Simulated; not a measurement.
**Nudged elastic band of Al$_{4}$In$_{4}$Sb$_{8}$F (charge −1) (part 3 of 3)**

Continued. System: Al$_{4}$In$_{4}$Sb$_{8}$F (defect cell, 17 atoms in the cell, total charge −1). Method: DFT PBEsol, scalar-relativistic, plane waves, PAW, no spin polarisation; cutoff 420 eV, 3×3×3 k-mesh, Gaussian smearing of 0.02 eV. The structure derives from a Materials Project entry. It belongs to a series of runs on one base structure; here: climbing-image band for the jump of F by 3.99 A.

Geometry of the input (Å; fractional positions):
```
4.4775  -4.4775  -6.3307
4.4775  4.4775  6.3307
-4.4775  -4.4775  6.3307
Al -0.0591  0.4786  0.4173
Al 0.5588  0.4788  0.0353
Al 0.5051  -0.0000  0.5028
Al -0.0051  0.0000  -0.0074
In 0.4908  0.5004  0.5076
In 0.0321  0.5100  -0.0242
In 0.0094  0.0191  0.5076
In 0.4681  -0.0540  -0.0242
Sb 0.2500  0.1163  0.3641
Sb 0.7500  0.1217  0.8694
Sb 0.7500  0.6402  0.3880
Sb 0.2500  0.5680  0.8157
Sb 0.2471  0.6358  0.3630
Sb 0.7708  0.6359  0.8867
Sb 0.7294  0.1182  0.3629
Sb 0.2532  0.1182  0.8867
F  0.7500  0.4058  0.1535
```

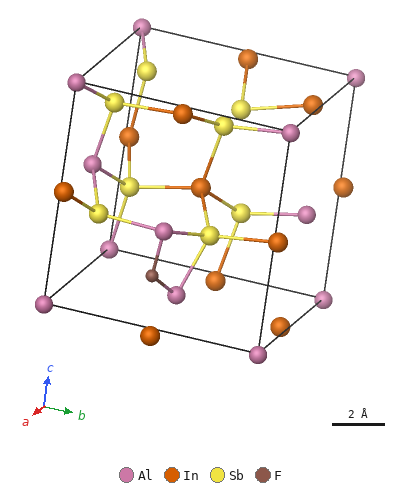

Fig. 1: The starting structure (ball-and-stick view of the cell of the calculation, seen slightly off an axis). An atom can appear more than once, as a periodic image.

## Output, continued
```
  k-point 0: bands = ["-21.6343", "-21.6261", "-21.6152", "-21.6089", "-21.6067", "-21.5993", "-21.5927", "-21.5894", "-21.5823", "-21.5795", "-21.5750", "-21.5709", "-21.5666", "-21.5646", "-21.5639", "-21.5621", "-21.5574", "-21.5567", "-21.5530", "-21.5500", "-21.5460", "-21.5434", "-21.5399", "-21.5346", "-21.5291", "-21.5201", "-21.5090", "-21.4917", "-21.4834", "-21.4802", "-21.4281", "-21.4224", "-21.4162", "-21.4123", "-21.3959", "-21.3839", "-21.3814", "-21.3722", "-21.3701", "-21.3602", "-16.9880", "-7.6761", "-7.6713", "-7.6551", "-7.6538", "-7.6358", "-7.6236", "-7.6170", "-7.6105", "-7.5963", "-7.5796", "-7.5712", "-7.5690", "-7.5636", "-7.5586", "-7.5428", "-7.5413", "-7.5383", "-7.5196", "-7.4657", "-7.4511", "-3.8413", "-2.6204", "-2.5946", "-2.5551", "-2.4944", "-2.0215", "-2.0159", "-1.9480", "0.0564", "0.8749", "1.0347", "1.1339", "1.2041", "1.2867", "1.3282", "1.6411", "1.8849", "2.1185", "4.5571", "4.6016", "4.6495", "4.7621", "4.7870", "4.9148", "5.6416", "5.7633", "5.8103", "5.9054", "5.9866", "6.0513", "6.1086", "6.2902", "6.6869", "6.7572", "6.9158", "7.2099", "7.3912", "7.3989", "7.7158", "7.7423", "7.8044", "7.9820", "8.1069", "8.1341", "8.5131", "8.6697", "9.8661", "9.9320", "9.9478", "10.2454", "10.2846", "10.4657", "10.5443", "10.7128", "10.7514"]
  k-point 1: bands = ["-21.6342", "-21.6262", "-21.6151", "-21.6087", "-21.6069", "-21.5994", "-21.5926", "-21.5894", "-21.5823", "-21.5795", "-21.5750", "-21.5709", "-21.5664", "-21.5647", "-21.5639", "-21.5621", "-21.5573", "-21.5569", "-21.5530", "-21.5500", "-21.5460", "-21.5434", "-21.5400", "-21.5346", "-21.5291", "-21.5202", "-21.5090", "-21.4917", "-21.4834", "-21.4802", "-21.4281", "-21.4224", "-21.4162", "-21.4123", "-21.3959", "-21.3839", "-21.3814", "-21.3722", "-21.3702", "-21.3602", "-16.9880", "-7.6738", "-7.6660", "-7.6561", "-7.6519", "-7.6387", "-7.6259", "-7.6169", "-7.6085", "-7.5945", "-7.5774", "-7.5722", "-7.5711", "-7.5654", "-7.5606", "-7.5435", "-7.5421", "-7.5373", "-7.5214", "-7.4658", "-7.4514", "-3.6109", "-2.9969", "-2.5464", "-2.4867", "-2.3768", "-2.2199", "-2.1971", "-2.0747", "0.0388", "0.9594", "1.2991", "1.4089", "1.4768", "1.5131", "1.6389", "1.8900", "2.1566", "2.6635", "4.0641", "4.1162", "4.2790", "4.4881", "4.5628", "4.6449", "4.8597", "4.8808", "5.0058", "5.1288", "5.4543", "5.5743", "5.7560", "6.0564", "6.2575", "6.4618", "6.7655", "7.7273", "8.0274", "8.1000", "8.3128", "8.4375", "8.6028", "8.8086", "9.1147", "9.3163", "9.5268", "9.6776", "10.1993", "10.2919", "10.3567", "10.4024", "10.5201", "10.6920", "10.7684", "11.2293", "11.3018"]
  k-point 2: bands = ["-21.6342", "-21.6262", "-21.6151", "-21.6087", "-21.6069", "-21.5994", "-21.5927", "-21.5894", "-21.5823", "-21.5794", "-21.5751", "-21.5710", "-21.5666", "-21.5646", "-21.5639", "-21.5621", "-21.5574", "-21.5567", "-21.5530", "-21.5500", "-21.5460", "-21.5434", "-21.5399", "-21.5346", "-21.5291", "-21.5202", "-21.5090", "-21.4917", "-21.4834", "-21.4802", "-21.4281", "-21.4224", "-21.4162", "-21.4123", "-21.3959", "-21.3839", "-21.3814", "-21.3722", "-21.3702", "-21.3602", "-16.9880", "-7.6753", "-7.6688", "-7.6528", "-7.6508", "-7.6337", "-7.6251", "-7.6177", "-7.6126", "-7.5968", "-7.5794", "-7.5715", "-7.5687", "-7.5635", "-7.5613", "-7.5437", "-7.5419", "-7.5391", "-7.5206", "-7.4658", "-7.4513", "-3.6064", "-2.9834", "-2.5466", "-2.4862", "-2.4072", "-2.2120", "-2.1973", "-2.0940", "0.0913", "1.0013", "1.2851", "1.3373", "1.4781", "1.5479", "1.7001", "1.8228", "2.1722", "2.6326", "4.0691", "4.0885", "4.2447", "4.4779", "4.5823", "4.6402", "4.8226", "4.8679", "5.0036", "5.1422", "5.4615", "5.6381", "5.8191", "6.0628", "6.2424", "6.4783", "6.7233", "7.7116", "7.9685", "8.0979", "8.3121", "8.4113", "8.5927", "8.8143", "9.1918", "9.3456", "9.5740", "9.6930", "10.1955", "10.2829", "10.3524", "10.4128", "10.5147", "10.6943", "10.8713", "11.2272", "11.2938"]
  k-point 13: bands = ["-21.6342", "-21.6262", "-21.6151", "-21.6087", "-21.6069", "-21.5994", "-21.5927", "-21.5894", "-21.5823", "-21.5795", "-21.5750", "-21.5709", "-21.5664", "-21.5647", "-21.5639", "-21.5621", "-21.5573", "-21.5568", "-21.5530", "-21.5500", "-21.5461", "-21.5434", "-21.5400", "-21.5346", "-21.5291", "-21.5202", "-21.5090", "-21.4917", "-21.4834", "-21.4802", "-21.4279", "-21.4223", "-21.4163", "-21.4123", "-21.3955", "-21.3842", "-21.3816", "-21.3722", "-21.3702", "-21.3602", "-16.9880", "-7.6757", "-7.6715", "-7.6549", "-7.6538", "-7.6358", "-7.6235", "-7.6171", "-7.6105", "-7.5963", "-7.5795", "-7.5712", "-7.5690", "-7.5636", "-7.5587", "-7.5428", "-7.5413", "-7.5382", "-7.5196", "-7.4657", "-7.4512", "-3.5353", "-2.8190", "-2.6781", "-2.6580", "-2.5501", "-2.4484", "-1.9629", "-1.9241", "0.1607", "0.7253", "1.2427", "1.3459", "1.4355", "1.7418", "1.9526", "2.1961", "2.3310", "2.7096", "4.0288", "4.1017", "4.1921", "4.3109", "4.3987", "4.5065", "4.6255", "4.6763", "4.8640", "4.9843", "5.0997", "5.5765", "5.7882", "5.9580", "6.0373", "6.1788", "6.5909", "8.0747", "8.4893", "8.5678", "8.6686", "8.8122", "8.9897", "9.1299", "9.1539", "9.4902", "9.5519", "9.7635", "9.9706", "10.4737", "10.5850", "10.6278", "10.8767", "10.9770", "11.0173", "11.0997", "11.1939"]
this run last wrote the band of iteration 34 to [file]; this run last wrote the band within `neb.f_tol` of iteration 24 to [file]
--- NEB band (7 images, 34 band iterations, 1281 SCF iterations) ---
  forward barrier  = 0.858357 eV
  backward barrier = 0.858357 eV
  lagrangian_above_aufbau_ev (what the smearing adds, to first order; not taken off the barriers): saddle image -0.000000 eV, end points -0.000000 and -0.000000 eV
  climbing image's point = of an order that was not read
  energies are F+E_penalty+E_count in eV, relative to image 0
  image     s (Å)  Δ vs image 0  max|band force component| (eV/Å)
      0    0.0000      0.000000                                 —
      1    0.9964      0.071386                          2.369e-2
      2    1.9924      0.690641                          2.012e-2
  *   3    2.9883      0.858357                          4.835e-2
      4    4.0481      0.805411                          1.961e-2
      5    5.1077      0.137128                          1.941e-2
      6    6.1673     -0.000000                                 —
  climbing-image geometry (image 3):
  cell:  # Å, volume = 507.6832 Å³
    - [4.4775490542, -4.4775490542, -6.3307047604]
    - [4.4775490542, 4.4775490542, 6.3307047604]
    - [-4.4775490542, -4.4775490542, 6.3307047604]
  atoms:
    - { symbol: Al, position: [-0.0021373121418680474, 0.5489218137135985, 0.4453683421240703] }
    - { symbol: Al, position: [0.4870641515763644, 0.5014241920247254, 0.007335987328344418] }
    - { symbol: Al, position: [0.5230909987632969, 0.000591276172512074, 0.5066629067020993] }
    - { symbol: Al, position: [-0.002032551952506933, -0.01166247942598795, 0.007278480978266432] }
    - { symbol: In, position: [0.4991532940371741, 0.46036549625197076, 0.5368876636201271] }
    - { symbol: In, position: [0.034737188921319134, 0.5072834884209396, 0.017075339879675605] }
    - { symbol: In, position: [-0.024368311175485186, -0.007042859722088901, 0.5036404780353033] }
    - { symbol: In, position: [0.49938206418718334, -0.00780438150565263, 0.004295375917292454] }
    - { symbol: Sb, position: [0.23577748818902086, 0.08256999010339139, 0.3769857670612088] }
    - { symbol: Sb, position: [0.76086912198814, 0.11894902871455162, 0.8764745653387916] }
    - { symbol: Sb, position: [0.7081221698173099, 0.6070097286878857, 0.3769773906897549] }
    - { symbol: Sb, position: [0.23007305956610333, 0.6104724300623657, 0.8304206828371895] }
    - { symbol: Sb, position: [0.30368293422895126, 0.6334747175472544, 0.40411866789715956] }
    - { symbol: Sb, position: [0.7610127193335672, 0.620143290590182, 0.9120897381708408] }
    - { symbol: Sb, position: [0.7693422583763032, 0.16968258683246026, 0.38624410080088734] }
    - { symbol: Sb, position: [0.24830132408276762, 0.13036419926912612, 0.8900812057853086] }
    - { symbol: F, position: [0.9871561435523597, 0.6792286816627667, 0.29331884873368136] }
```

## The last band as extended XYZ (Å, eV, eV/Å)
```
17
Lattice="4.4775 -4.4775 -6.3307 4.4775 4.4775 6.3307 -4.4775 -4.4775 6.3307" Properties=species:S:1:pos:R:3:forces:R:3 image=0 energy=-76259.73539
Al    0.0102    0.5391    6.0459   -0.0002   0.0044   0.0068
Al    4.4877   -0.5162   -0.2827   -0.0001  -0.0058   0.0051
Al    0.0101   -4.5131   -0.0143    0.0003  -0.0006  -0.0017
Al    0.0101    0.0558   -0.0143    0.0000   0.0003  -0.0023
In    2.1654   -2.2297    3.2742    0.0015   0.0000   0.0002
In    2.5353    2.2479    2.8725    0.0006   0.0006   0.0009
In   -2.1452   -2.2296    3.2747   -0.0016   0.0002  -0.0001
In    1.9626   -2.2296   -3.4585   -0.0006   0.0004   0.0011
Sb    0.0100   -2.2287    1.4589    0.0001  -0.0002   0.0004
Sb    0.0102   -6.7062    1.5260    0.0000  -0.0004   0.0004
Sb    4.4878   -2.2288    1.7613    0.0001   0.0001  -0.0058
Sb    0.0100   -2.2285    7.1772    0.0001   0.0001  -0.0010
Sb    2.3280    0.1155    4.7589    0.0003   0.0011   0.0002
Sb    2.3281   -4.5747    4.7592    0.0003  -0.0002   0.0004
Sb    2.1698   -4.3617   -1.5717   -0.0006   0.0007   0.0003
Sb   -2.3078   -4.5748    4.7591   -0.0003   0.0001   0.0007
F     4.4877   -2.2283   -1.2074    0.0002  -0.0006  -0.0056
17
Lattice="4.4775 -4.4775 -6.3307 4.4775 4.4775 6.3307 -4.4775 -4.4775 6.3307" Properties=species:S:1:pos:R:3:forces:R:3 image=1 energy=-76259.66400
Al    0.1642    0.5624    6.0233   -0.0767   0.0357  -0.0621
Al    4.4958   -0.0078    0.0622    0.0211  -0.0066   0.0069
Al    0.0720   -4.5942   -0.0166    0.0137  -0.0037   0.0424
Al    0.0008    0.0043   -0.0426    0.0296  -0.0005   0.0225
In    2.0829   -2.3940    3.1628    0.0650   0.0169   0.0275
In    2.4292    2.1244    3.0742    0.0220   0.0144   0.0068
In   -2.2649   -2.2650    3.2750    0.0366  -0.0252   0.0192
In    2.1259   -2.2765   -3.2896   -0.0039  -0.0219   0.0112
Sb   -0.1171   -2.2940    1.4165    0.0473  -0.0028   0.0370
Sb    0.0490   -6.7823    1.5280    0.0114  -0.0082   0.0270
Sb    4.4191   -2.1644    1.6827    0.0715  -0.0104  -0.0046
Sb    0.0274   -2.0101    7.5165    0.0129   0.0049  -0.0167
Sb    2.4099   -0.1418    4.7625   -0.0024   0.0565   0.0490
Sb    2.2357   -4.6090    4.8391    0.0304  -0.0065   0.0236
Sb    2.2811   -4.4447   -1.4821   -0.0579  -0.0436  -0.0050
Sb   -2.2131   -4.5729    4.8571    0.0152  -0.0173   0.0136
F     4.7344   -2.4557   -1.2948   -0.2359   0.0184  -0.1984
17
Lattice="4.4775 -4.4775 -6.3307 4.4775 4.4775 6.3307 -4.4775 -4.4775 6.3307" Properties=species:S:1:pos:R:3:forces:R:3 image=2 energy=-76259.04475
Al    0.3280    0.4378    6.2378   -0.0647  -0.0390  -0.0025
Al    4.4611   -0.0137    0.1054    0.0541  -0.0506   0.0309
Al    0.0987   -4.6041   -0.0798    0.0252  -0.0040   0.0357
Al   -0.0502   -0.0195   -0.0464    0.0417   0.0149   0.0172
In    1.9333   -2.4828    3.1309    0.0456   0.0441   0.0183
In    2.3828    2.0693    3.1150    0.0388  -0.0077   0.0493
In   -2.3474   -2.1991    3.2962    0.0399  -0.0199   0.0282
In    2.1656   -2.2626   -3.2432    0.0016  -0.0073   0.0019
Sb   -0.2392   -2.3262    1.3760    0.0269  -0.0043   0.0228
Sb    0.0451   -6.7831    1.5036    0.0269   0.0020   0.0443
Sb    4.2828   -2.1627    1.7570    0.0591  -0.0415   0.0307
Sb    0.0264   -2.0448    7.6111    0.0070  -0.0209  -0.0102
Sb    2.4246   -0.2803    4.7056    0.0240   0.0111   0.0810
Sb    2.1749   -4.6264    4.8373    0.0561   0.0588  -0.0048
Sb    2.4245   -4.3988   -1.4131   -0.0039  -0.0091   0.0051
Sb   -2.2393   -4.5312    4.8736    0.0469  -0.0199   0.0184
F     5.4329   -2.5229   -0.7380   -0.4253   0.0935  -0.3663
17
Lattice="4.4775 -4.4775 -6.3307 4.4775 4.4775 6.3307 -4.4775 -4.4775 6.3307" Properties=species:S:1:pos:R:3:forces:R:3 image=3 energy=-76258.87703
Al    0.4541    0.4732    6.3081    0.0364  -0.0052   0.0493
Al    4.3932    0.0315    0.1374   -0.0316  -0.0098   0.0237
Al    0.0762   -4.6081   -0.1003    0.0000   0.0308   0.0391
Al   -0.0939   -0.0757   -0.0149    0.0256  -0.0200   0.0350
In    1.8924   -2.5776    3.1533   -0.0289   0.0265  -0.0490
In    2.3505    2.0394    3.0997   -0.0044  -0.0168  -0.0289
In   -2.3957   -2.1775    3.2981    0.0184  -0.0039  -0.0322
In    2.1818   -2.2902   -3.1837    0.0067   0.0069   0.0007
Sb   -0.2626   -2.3740    1.4167    0.0218  -0.0073   0.0163
Sb    0.0150   -6.7987    1.4849   -0.0010  -0.0065  -0.0071
Sb    4.2006   -2.1407    1.7464   -0.0096   0.0168  -0.0372
Sb    0.0453   -2.0150    7.6653    0.0078   0.0057  -0.0062
Sb    2.3867   -0.3328    4.6462   -0.0366   0.0296  -0.0165
Sb    2.1003   -4.7147    4.8824    0.0077  -0.0034   0.0037
Sb    2.4751   -4.4144   -1.3511   -0.0017  -0.0025  -0.0142
Sb   -2.2899   -4.5135    4.8882   -0.0022   0.0008   0.0026
F     6.1480   -2.6921   -0.0925   -0.0083  -0.0419   0.0210
17
Lattice="4.4775 -4.4775 -6.3307 4.4775 4.4775 6.3307 -4.4775 -4.4775 6.3307" Properties=species:S:1:pos:R:3:forces:R:3 image=4 energy=-76258.92998
Al    0.4295    0.3246    6.4091   -0.0177  -0.0439   0.0306
Al    4.3725    0.0674    0.1007   -0.0320   0.0180  -0.0215
Al    0.0098   -4.5253   -0.0986   -0.0322   0.0470  -0.0135
Al   -0.0226   -0.0622    0.0444    0.0384   0.0080   0.0112
In    1.9860   -2.5703    3.1959    0.0266   0.0249  -0.0242
In    2.3023    2.0874    3.0743   -0.0260   0.0222  -0.0381
In   -2.3963   -2.1229    3.2350   -0.0109   0.0296  -0.0466
In    2.2211   -2.3166   -3.1026    0.0030   0.0038   0.0105
Sb   -0.1520   -2.3271    1.4901    0.0326   0.0378   0.0124
Sb   -0.0205   -6.7391    1.4752   -0.0299   0.0253  -0.0209
Sb    4.2000   -2.0857    1.6546   -0.0050   0.0323  -0.0590
Sb    0.0753   -2.0621    7.7432    0.0169  -0.0002   0.0030
Sb    2.3287   -0.2534    4.6005   -0.0391   0.0400  -0.0431
Sb    2.1546   -4.7310    4.9530    0.0053  -0.0076   0.0135
Sb    2.4423   -4.4540   -1.2904   -0.0157  -0.0107  -0.0094
Sb   -2.2887   -4.4593    4.8478   -0.0065   0.0290  -0.0412
F     6.4073   -3.3812    0.6074    0.0922  -0.2556   0.2364
17
Lattice="4.4775 -4.4775 -6.3307 4.4775 4.4775 6.3307 -4.4775 -4.4775 6.3307" Properties=species:S:1:pos:R:3:forces:R:3 image=5 energy=-76259.59826
Al    0.5396    0.1711    6.6023    0.0418  -0.0519   0.0838
Al    4.3689    0.0590    0.0413   -0.0148   0.0028  -0.0501
Al   -0.0020   -4.4841   -0.0602   -0.0151   0.0292  -0.0084
Al    0.0082   -0.0216    0.0529    0.0081   0.0340  -0.0317
In    2.0714   -2.4450    3.1772    0.0421   0.0631  -0.0373
In    2.2386    2.1692    3.0686   -0.0410   0.0615  -0.0307
In   -2.3522   -2.0790    3.2579   -0.0001   0.0338  -0.0176
In    2.2128   -2.3570   -3.0478   -0.0175  -0.0050   0.0027
Sb   -0.1300   -2.2689    1.4948    0.0001   0.0460  -0.0206
Sb   -0.0712   -6.7101    1.4832   -0.0321   0.0183  -0.0161
Sb    4.3222   -2.0852    1.5865    0.0357   0.0265  -0.0637
Sb    0.0459   -2.1886    7.8090   -0.0200  -0.0494  -0.0016
Sb    2.3222   -0.1094    4.6451   -0.0204   0.0805  -0.0018
Sb    2.1861   -4.6376    4.9310   -0.0035   0.0542  -0.0363
Sb    2.4655   -4.4637   -1.1997    0.0067   0.0068   0.0104
Sb   -2.2945   -4.4473    4.8181   -0.0071   0.0132  -0.0324
F     6.4900   -4.1423    1.2339    0.0369  -0.3635   0.2516
17
Lattice="4.4775 -4.4775 -6.3307 4.4775 4.4775 6.3307 -4.4775 -4.4775 6.3307" Properties=species:S:1:pos:R:3:forces:R:3 image=6 energy=-76259.73539
Al    0.5391   -0.0102    6.6155    0.0044   0.0002  -0.0068
Al    4.4420   -0.0101    0.0143   -0.0006  -0.0003   0.0017
Al   -0.5162   -4.4877    0.2827   -0.0058   0.0001  -0.0051
Al    0.0558   -0.0101    0.0143    0.0003   0.0000   0.0023
In    2.2479   -2.3323    3.0560    0.0002   0.0016   0.0001
In    2.2478    2.3121    3.0565    0.0000  -0.0015  -0.0002
In   -2.2296   -1.9626    3.4585    0.0004   0.0006  -0.0011
In    2.2479   -2.5353   -2.8725    0.0006  -0.0006  -0.0009
Sb   -0.0973   -2.1697    1.5716    0.0001   0.0003  -0.0007
Sb   -0.0971   -6.8056    1.5715   -0.0002  -0.0003  -0.0004
Sb    4.5934   -2.1698    1.5717    0.0007   0.0006  -0.0003
Sb    0.1155   -2.3280    7.9025    0.0011  -0.0003  -0.0002
Sb    2.2488   -0.0102    4.5694    0.0001  -0.0001   0.0058
Sb    2.2488   -4.4875    4.8718   -0.0002  -0.0001  -0.0004
Sb    2.2490   -4.4875   -0.8465    0.0001  -0.0001   0.0010
Sb   -2.2287   -4.4878    4.8047   -0.0004   0.0000  -0.0004
F     6.7268   -4.4877    1.2074   -0.0006  -0.0002   0.0056
```

Cost: the PBEsol path search behind this (17 atoms in its input) took 28 min of wall time on 4 threads of AMD EPYC 9R45 (Zen 5), with a peak memory of 4.8 GiB. Command: `dft run input.yaml --threads 4 --pin off --max-ram 10240MiB --backend cpu --events-out ev --progress --plain --runs-dir out`. The host was shared with other jobs. The program was a development build.
